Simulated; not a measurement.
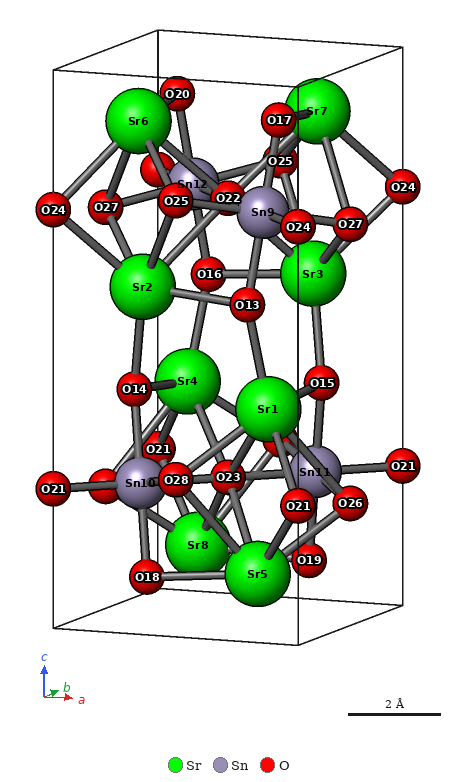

Figure 1. The input geometry (ball-and-stick view of the cell of the calculation, seen slightly off an axis; atoms are numbered from 1 in the order of the input).

**Sr₂SnO₄: geometry relaxation (part 1 of 3)**

- system: Sr₂SnO₄ (P4₂/ncm, 28 atoms in the cell)
- method: DFT PBE, scalar-relativistic, plane waves, PAW, no spin polarisation

The structure derives from a Materials Project entry. Figures and captions count atoms from 1; the log counts them from 0 in places.

**Log**
```
Engine: dft, aarch64-unknown-linux-gnu
Pseudopotentials: kind: paw
Pseudopotential: Sr, paw, valence charge 10, recommended cutoff 420 eV (normal), Sr.paw
Pseudopotential: Sn, paw, valence charge 14, recommended cutoff 420 eV (normal), Sn.paw
Pseudopotential: O, paw, valence charge 6, recommended cutoff 420 eV (normal), O.paw
Functional definition: PBE
  parameter kappa = 0.804
  parameter beta = 0.06672455060314922
  exchange = pbe_x(kappa = kappa, mu = beta*pi^2/3)
  correlation = pbe_c(beta = beta)
Crystal: 28 atoms, lattice volume = 417.580 Å³
Basis set: ecut = 420 eV, 8165 PW (Γ), exchange–correlation on 80×80×180 points (8 copies of the dense FFT grid, shifted against one another)
Bands: 144, of which v1, the nominal top of the filled ones, is band 116 counted from 1 (115 counted from 0)
Symmetry: 16 space group operations
Space group: P42/ncm (ITA 138), of the structure as read, at distance tolerance 7.5e-5 Å
k-points: 12 of 32
Non-local potential: Sr, projectors of the file, l = 0: 3, l = 1: 2, l = 2: 2
Non-local potential: Sn, projectors of the file, l = 0: 2, l = 1: 2, l = 2: 2, l = 3: 2
Non-local potential: O, projectors of the file, l = 0: 2, l = 1: 2, l = 2: 1
PAW form: soft (Blöchl's): semilocal exchange-correlation on the pseudo side does not see the compensation charge
PAW one-centre angular grid: Sr, 110 points (default); XC on 64 Gauss nodes
PAW one-centre angular grid: Sn, 590 points (default); XC on 64 Gauss nodes
PAW one-centre angular grid: O, 110 points (default); XC on 64 Gauss nodes
Initial density: superposition of atomic densities (neutral atoms: chi_scale 0, normalization atom), corrected by the library's trained network
Initial wavefunctions: pseudopotential atomic-orbital guess
Functional: x = pbe(κ = 0.804, μ = 0.2195149727645171), c = pbe(β = 0.06672455060314922)
SCF iter   1: F=—  HF=-61556.300930 eV  |F-HF|=—  |Δ(HF+E_count)|=         —  Δρ=1.62e-3  dr2=1.14e-2  ethr=1.77e-3  ⟨swp⟩=9.5  Hψ=9363  notcnv=0  defer=84
preconditioner: auto → Resta (q_TF=auto, 2.474 Å⁻¹)  ε∞=3.5  [insulator: Δε(μ)=2.936 eV  Ē_g=16.906 eV  σ=0.020 eV  W_gap=1.00  n_scr=116 (ndim 8)  ℏωp=26.7 eV  f_vac=0.034  D(μ)=0.00/eV (n_scr^D=0)  ε∞_Penn≈3.5]
SCF iter   2: F=—  HF=-61556.305488 eV  |F-HF|=—  |Δ(HF+E_count)|=   4.56e-3  Δρ=9.64e-4  dr2=2.51e-3  ethr=4.93e-6  ⟨swp⟩=3.2  Hψ=4075  notcnv=0  defer=266
SCF iter   3: F=—  HF=-61556.305803 eV  |F-HF|=—  |Δ(HF+E_count)|=   3.15e-4  Δρ=3.85e-4  dr2=6.59e-4  ethr=1.08e-6  ⟨swp⟩=2.0  Hψ=2169  notcnv=0  defer=266
SCF iter   4: F=—  HF=-61556.306253 eV  |F-HF|=—  |Δ(HF+E_count)|=   4.50e-4  Δρ=1.56e-4  dr2=8.39e-5  ethr=2.84e-7  ⟨swp⟩=2.1  Hψ=2378  notcnv=0  defer=266
SCF iter   5: F=—  HF=-61556.306311 eV  |F-HF|=—  |Δ(HF+E_count)|=   5.78e-5  Δρ=4.87e-5  dr2=8.84e-6  ethr=3.62e-8  ⟨swp⟩=2.0  Hψ=2454  notcnv=0  defer=266
SCF iter   6: F=—  HF=-61556.306313 eV  |F-HF|=—  |Δ(HF+E_count)|=   2.09e-6  Δρ=1.85e-5  dr2=1.25e-6  ethr=3.81e-9  ⟨swp⟩=2.0  Hψ=1993  notcnv=0  defer=266
SCF iter   7: F=—  HF=-61556.306314 eV  |F-HF|=—  |Δ(HF+E_count)|=   9.46e-7  Δρ=5.57e-6  dr2=1.75e-7  ethr=5.39e-10  ⟨swp⟩=3.0  Hψ=2944  notcnv=0  defer=266
SCF iter   8: F=-61556.306314 eV  HF=-61556.306314 eV  |F-HF|=1.52e-8  |Δ(HF+E_count)|=   1.33e-7  Δρ=1.43e-6  dr2=1.40e-8  ethr=4.31e-11  ⟨swp⟩=14.8  Hψ=9768  notcnv=0
SCF 1 converged in 8 iterations: F = -61556.306314 eV  dr2 = 1.40e-8
  greatest PAW one-centre occupation: 0.996 electrons in one spin orbital (limit 2), on the Sn atom at site 11 (counted from 0), in its partial waves of l = 2
relax step   1: F+E_penalty+E_count = -61556.30631385 eV  Δ(F+E_penalty+E_count) = +0.000e0 eV  max|allowed force component| = 1.999e-1 eV/Å  Δτ_max = 0.0000 Å  P = +3.769 GPa  Ω = 417.580 Å³  fix = [volume]  reactions: volume +3.769 GPa  (8 SCF iters, dr2 threshold 1.00e-7 eV, accepted)
Initial density: handed on by an earlier stage of this run
Initial wavefunctions: those handed on with the density
iter 1 solved again at ethr=3.09e-6 eV; its pass at ethr=3.10e-3 eV (dr2=7.16e-3 eV) is discarded
SCF iter   1: F=—  HF=-61556.316422 eV  |F-HF|=—  |Δ(HF+E_count)|=         —  Δρ=1.47e-3  dr2=7.76e-3  ethr=3.09e-6  ⟨swp⟩=5.3  Hψ=6831  notcnv=0  defer=2
preconditioner: auto → Resta (q_TF=auto, 2.474 Å⁻¹)  ε∞=3.5  [insulator: Δε(μ)=2.916 eV  Ē_g=16.916 eV  σ=0.020 eV  W_gap=1.00  n_scr=116 (ndim 8)  ℏωp=26.7 eV  f_vac=0.034  D(μ)=0.00/eV (n_scr^D=0)  ε∞_Penn≈3.5]
SCF iter   2: F=—  HF=-61556.314919 eV  |F-HF|=—  |Δ(HF+E_count)|=   1.50e-3  Δρ=6.94e-4  dr2=1.54e-3  ethr=3.09e-6  ⟨swp⟩=2.3  Hψ=2850  notcnv=0
SCF iter   3: F=—  HF=-61556.314814 eV  |F-HF|=—  |Δ(HF+E_count)|=   1.06e-4  Δρ=3.33e-4  dr2=3.95e-4  ethr=6.65e-7  ⟨swp⟩=2.0  Hψ=2266  notcnv=0
SCF iter   4: F=—  HF=-61556.314746 eV  |F-HF|=—  |Δ(HF+E_count)|=   6.71e-5  Δρ=1.28e-4  dr2=6.25e-5  ethr=1.70e-7  ⟨swp⟩=2.2  Hψ=2457  notcnv=0
SCF iter   5: F=—  HF=-61556.314735 eV  |F-HF|=—  |Δ(HF+E_count)|=   1.13e-5  Δρ=3.05e-5  dr2=3.91e-6  ethr=2.70e-8  ⟨swp⟩=2.0  Hψ=2549  notcnv=0
SCF iter   6: F=-61556.314736 eV  HF=-61556.314736 eV  |F-HF|=1.81e-7  |Δ(HF+E_count)|=   9.44e-7  Δρ=6.93e-6  dr2=2.41e-7  ethr=1.08e-9  ⟨swp⟩=11.8  Hψ=9268  notcnv=0
SCF 2 converged in 6 iterations: F = -61556.314736 eV  dr2 = 2.41e-7
relax step   2: F+E_penalty+E_count = -61556.31473627 eV  Δ(F+E_penalty+E_count) = -8.422e-3 eV  max|allowed force component| = 6.905e-2 eV/Å  Δτ_max = 0.0109 Å  P = +3.520 GPa  Ω = 417.580 Å³  energy of the carried Pulay correction = +4.520e-16 eV  fix = [volume]  reactions: volume +3.520 GPa  (6 SCF iters, dr2 threshold 2.50e-6 eV, accepted)
iter 1 solved again at ethr=3.01e-6 eV; its pass at ethr=3.10e-3 eV (dr2=6.98e-3 eV) is discarded
SCF iter   1: F=—  HF=-61556.319327 eV  |F-HF|=—  |Δ(HF+E_count)|=         —  Δρ=1.01e-3  dr2=8.95e-3  ethr=3.01e-6  ⟨swp⟩=5.6  Hψ=8554  notcnv=0  defer=2
preconditioner: auto → Resta (q_TF=auto, 2.474 Å⁻¹)  ε∞=3.5  [insulator: Δε(μ)=2.924 eV  Ē_g=16.908 eV  σ=0.020 eV  W_gap=1.00  n_scr=116 (ndim 8)  ℏωp=26.7 eV  f_vac=0.033  D(μ)=0.00/eV (n_scr^D=0)  ε∞_Penn≈3.5]
SCF iter   2: F=—  HF=-61556.317238 eV  |F-HF|=—  |Δ(HF+E_count)|=   2.09e-3  Δρ=5.18e-4  dr2=1.56e-3  ethr=3.01e-6  ⟨swp⟩=2.1  Hψ=2646  notcnv=0  defer=6
SCF iter   3: F=—  HF=-61556.316849 eV  |F-HF|=—  |Δ(HF+E_count)|=   3.89e-4  Δρ=3.31e-4  dr2=5.54e-4  ethr=6.71e-7  ⟨swp⟩=2.1  Hψ=2783  notcnv=0  defer=6
SCF iter   4: F=—  HF=-61556.316736 eV  |F-HF|=—  |Δ(HF+E_count)|=   1.13e-4  Δρ=7.97e-5  dr2=2.33e-5  ethr=2.39e-7  ⟨swp⟩=2.0  Hψ=2200  notcnv=0  defer=6
SCF iter   5: F=—  HF=-61556.316909 eV  |F-HF|=—  |Δ(HF+E_count)|=   1.73e-4  Δρ=2.06e-5  dr2=1.30e-6  ethr=1.01e-8  ⟨swp⟩=2.0  Hψ=3096  notcnv=0  defer=6
SCF iter   6: F=—  HF=-61556.316910 eV  |F-HF|=—  |Δ(HF+E_count)|=   3.05e-7  Δρ=1.41e-5  dr2=6.44e-7  ethr=1.28e-10  ⟨swp⟩=12.2  Hψ=9817  notcnv=0
SCF iter   7: F=-61556.316910 eV  HF=-61556.316910 eV  |F-HF|=3.07e-9  |Δ(HF+E_count)|=   7.32e-8  Δρ=2.79e-6  dr2=2.57e-8  ethr=1.28e-10  ⟨swp⟩=3.0  Hψ=6446  notcnv=0
SCF 3 converged in 7 iterations: F = -61556.316910 eV  dr2 = 2.57e-8
  greatest PAW one-centre occupation: 0.996 electrons in one spin orbital (limit 2), on the Sn atom at site 10 (counted from 0), in its partial waves of l = 2
relax step   3: F+E_penalty+E_count = -61556.31690962 eV  Δ(F+E_penalty+E_count) = -2.173e-3 eV  max|allowed force component| = 4.172e-2 eV/Å  Δτ_max = 0.0100 Å  P = +3.479 GPa  Ω = 417.580 Å³  energy of the carried Pulay correction = +1.356e-15 eV  fix = [volume]  reactions: volume +3.479 GPa  (7 SCF iters, dr2 threshold 2.98e-7 eV, accepted)
iter 1 solved again at ethr=2.36e-7 eV; its pass at ethr=3.10e-3 eV (dr2=5.48e-4 eV) is discarded
SCF iter   1: F=—  HF=-61556.317711 eV  |F-HF|=—  |Δ(HF+E_count)|=         —  Δρ=3.14e-4  dr2=6.78e-4  ethr=2.36e-7  ⟨swp⟩=4.2  Hψ=6072  notcnv=0
preconditioner: auto → Resta (q_TF=auto, 2.474 Å⁻¹)  ε∞=3.5  [insulator: Δε(μ)=2.925 eV  Ē_g=16.919 eV  σ=0.020 eV  W_gap=1.00  n_scr=116 (ndim 8)  ℏωp=26.7 eV  f_vac=0.034  D(μ)=0.00/eV (n_scr^D=0)  ε∞_Penn≈3.5]
SCF iter   2: F=—  HF=-61556.317556 eV  |F-HF|=—  |Δ(HF+E_count)|=   1.55e-4  Δρ=1.51e-4  dr2=1.23e-4  ethr=2.36e-7  ⟨swp⟩=2.0  Hψ=2216  notcnv=0
SCF iter   3: F=—  HF=-61556.317522 eV  |F-HF|=—  |Δ(HF+E_count)|=   3.37e-5  Δρ=9.93e-5  dr2=4.04e-5  ethr=5.31e-8  ⟨swp⟩=2.1  Hψ=2630  notcnv=0
SCF iter   4: F=—  HF=-61556.317676 eV  |F-HF|=—  |Δ(HF+E_count)|=   1.54e-4  Δρ=2.37e-5  dr2=1.55e-6  ethr=1.74e-8  ⟨swp⟩=2.0  Hψ=2718  notcnv=0
SCF iter   5: F=—  HF=-61556.317676 eV  |F-HF|=—  |Δ(HF+E_count)|=   1.96e-7  Δρ=9.25e-6  dr2=2.93e-7  ethr=6.66e-10  ⟨swp⟩=2.0  Hψ=3120  notcnv=0
SCF iter   6: F=-61556.317676 eV  HF=-61556.317676 eV  |F-HF|=2.68e-9  |Δ(HF+E_count)|=   4.63e-8  Δρ=2.73e-6  dr2=2.42e-8  ethr=4.69e-11  ⟨swp⟩=11.8  Hψ=8943  notcnv=0
SCF 4 converged in 6 iterations: F = -61556.317676 eV  dr2 = 2.42e-8
  greatest PAW one-centre occupation: 0.996 electrons in one spin orbital (limit 2), on the Sn atom at site 9 (counted from 0), in its partial waves of l = 2
relax step   4: F+E_penalty+E_count = -61556.31767590 eV  Δ(F+E_penalty+E_count) = -7.663e-4 eV  max|allowed force component| = 1.398e-2 eV/Å  Δτ_max = 0.0029 Å  P = +3.491 GPa  Ω = 417.580 Å³  energy of the carried Pulay correction = +4.520e-16 eV  fix = [volume]  reactions: volume +3.491 GPa  (6 SCF iters, dr2 threshold 1.09e-7 eV, accepted)
iter 1 solved again at ethr=4.76e-8 eV; its pass at ethr=3.10e-3 eV (dr2=1.10e-4 eV) is discarded
SCF iter   1: F=—  HF=-61556.317832 eV  |F-HF|=—  |Δ(HF+E_count)|=         —  Δρ=2.20e-4  dr2=1.00e-4  ethr=4.76e-8  ⟨swp⟩=3.2  Hψ=7264  notcnv=0
SCF iter   2: F=—  HF=-61556.317817 eV  |F-HF|=—  |Δ(HF+E_count)|=   1.46e-5  Δρ=1.02e-4  dr2=2.33e-5  ethr=4.33e-8  ⟨swp⟩=2.0  Hψ=2461  notcnv=0
SCF iter   3: F=—  HF=-61556.317974 eV  |F-HF|=—  |Δ(HF+E_count)|=   1.57e-4  Δρ=5.42e-5  dr2=7.21e-6  ethr=1.00e-8  ⟨swp⟩=2.0  Hψ=3120  notcnv=0
SCF iter   4: F=—  HF=-61556.317975 eV  |F-HF|=—  |Δ(HF+E_count)|=   5.43e-7  Δρ=9.55e-6  dr2=3.71e-7  ethr=3.11e-9  ⟨swp⟩=2.0  Hψ=2336  notcnv=0
SCF iter   5: F=—  HF=-61556.317975 eV  |F-HF|=—  |Δ(HF+E_count)|=   1.34e-7  Δρ=6.12e-6  dr2=1.32e-7  ethr=1.60e-10  ⟨swp⟩=2.1  Hψ=2733  notcnv=0
SCF iter   6: F=-61556.317975 eV  HF=-61556.317975 eV  |F-HF|=5.05e-9  |Δ(HF+E_count)|=   6.32e-9  Δρ=1.48e-6  dr2=7.03e-9  ethr=1.34e-11  ⟨swp⟩=10.0  Hψ=9741  notcnv=0
SCF 5 converged in 6 iterations: F = -61556.317975 eV  dr2 = 7.03e-9
relax step   5: F+E_penalty+E_count = -61556.31797478 eV  Δ(F+E_penalty+E_count) = -2.989e-4 eV  max|allowed force component| = 5.805e-3 eV/Å  Δτ_max = 0.0030 Å  P = +3.486 GPa  Ω = 417.580 Å³  energy of the carried Pulay correction = -2.260e-16 eV  fix = [volume]  reactions: volume +3.486 GPa  (6 SCF iters, dr2 threshold 3.11e-8 eV, accepted)
Initial wavefunctions: pseudopotential atomic-orbital guess (no wavefunctions were taken with the density)
iter 1 solved again at ethr=2.70e-7 eV; its pass at ethr=3.10e-3 eV (dr2=6.26e-4 eV) is discarded
SCF iter   1: F=—  HF=-61556.317773 eV  |F-HF|=—  |Δ(HF+E_count)|=         —  Δρ=2.16e-5  dr2=1.84e-7  ethr=2.70e-7  ⟨swp⟩=7.2  Hψ=15482  notcnv=0  defer=2
eigensolver tolerance schedule: the retry pair's looser diagonalisation over-reported the residual by 3392.86 of it (diagonalisation noise at 0.42 of the residual, at the tolerance the schedule requests for it); recorded, not acted on — ethr = c·dr2/N_el stays at c = 1.0e-1
preconditioner: auto → Resta (q_TF=auto, 2.474 Å⁻¹)  ε∞=3.5  [insulator: Δε(μ)=2.925 eV  Ē_g=16.918 eV  σ=0.020 eV  W_gap=1.00  n_scr=116 (ndim 8)  ℏωp=26.7 eV  f_vac=0.034  D(μ)=0.00/eV (n_scr^D=0)  ε∞_Penn≈3.5]
SCF iter   2: F=—  HF=-61556.317955 eV  |F-HF|=—  |Δ(HF+E_count)|=   1.82e-4  Δρ=1.08e-5  dr2=4.65e-8  ethr=7.95e-11  ⟨swp⟩=4.0  Hψ=4784  notcnv=0  defer=1
SCF iter   3: F=—  HF=-61556.317958 eV  |F-HF|=—  |Δ(HF+E_count)|=   2.96e-6  Δρ=3.65e-6  dr2=8.63e-9  ethr=2.00e-11  ⟨swp⟩=2.0  Hψ=2756  notcnv=0  defer=1
SCF iter   4: F=—  HF=-61556.317958 eV  |F-HF|=—  |Δ(HF+E_count)|=   3.22e-7  Δρ=1.11e-6  dr2=4.08e-9  ethr=3.72e-12  ⟨swp⟩=2.0  Hψ=2760  notcnv=0  defer=1
SCF iter   5: F=-61556.317958 eV  HF=-61556.317958 eV  |F-HF|=4.51e-10  |Δ(HF+E_count)|=   1.03e-9  Δρ=2.36e-7  dr2=2.15e-10  ethr=1.00e-12  ⟨swp⟩=7.2  Hψ=7824  notcnv=0
SCF 6 converged in 5 iterations: F = -61556.317958 eV  dr2 = 2.15e-10
relax step   6: F+E_penalty+E_count = -61556.31795834 eV  Δ(F+E_penalty+E_count) = +1.645e-5 eV  max|allowed force component| = 5.760e-3 eV/Å  Δτ_max = 0.0000 Å  P = +3.486 GPa  Ω = 417.580 Å³  fix = [volume]  reactions: volume +3.486 GPa  stress off target by 3.71e-2 GPa on what of the cell is left free  SCF on the basis re-selected at this cell (its energy is not comparable with the rows above)  (5 SCF iters)
```

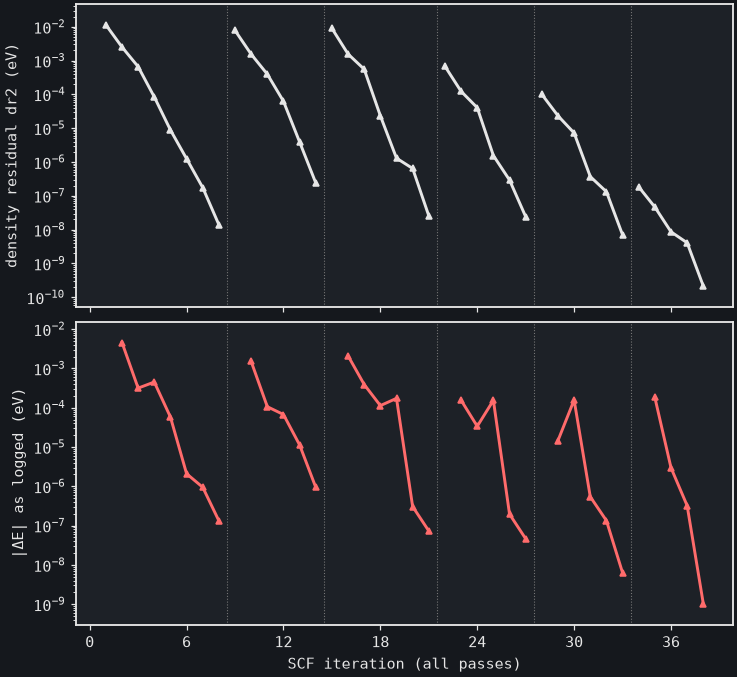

Figure 2. Convergence of the self-consistent field: density residual dr2 and size of the energy change against the SCF iteration. The dotted lines part the SCF passes of the relaxation: geometry steps, rejected trials and re-solves on a re-selected basis. The 6 passes take 5 to 8 iterations each, 38 in all.

Run time: the PBE fixed-volume relaxation behind this (28 atoms in its input) took 51 s (wall time) on 8 threads of Arm Neoverse V1, with a peak memory of 2.6 GiB. The command was `dft run input.yaml --threads 8 --pin off --max-ram 22528MiB --backend cpu --events-out ev --progress --plain --runs-dir out`. The host was shared with other jobs. The program was a development build.
